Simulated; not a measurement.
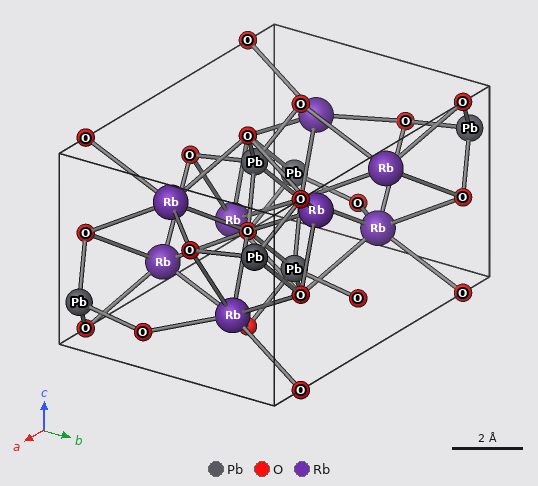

Drawn in the ball-and-stick manner and seen along [111]. One conventional unit cell is framed, with atoms on its boundary repeated.

The box has a = 10.858 Å, b = 7.508 Å, c = 6.022 Å, α = 90.00°, β = 90.00°, γ = 90.00°.

Bond cut-offs: O–Pb up to 2.68 Å, O–Rb up to 3.72 Å (cut-off distances).

The composition is Rb₂PbO₃.

Q: What are the crystal system and the lattice centring?

A: Base-centred orthorhombic.

Q: What lies around Rb?

A: Six O at about 2.6 to 3.2 Å.

Q: Give the coordination environment of Pb.

A: Five O at about 2.1 to 2.3 Å.

Q: How far does the bonding extend?

A: With all bonds counted the structure is a three-dimensional framework. Leaving out the bonds to Rb, what remains is PbO3 chains along [001].

The model is a structure as deposited in the Crystallography Open Database, scaled to 100.6 % of the listed volume; its atoms and cell weren't optimised. It went into a calculation with the program.

At this level of theory the cell isn't at rest (force components up to 2.7 eV/Å), so its distances can differ from those at equilibrium, the more so the softer the solid.

Cost: the run behind this (12 atoms in its input) needed 1.9 min (wall time) on one thread (processor not recorded). The program was a development build.
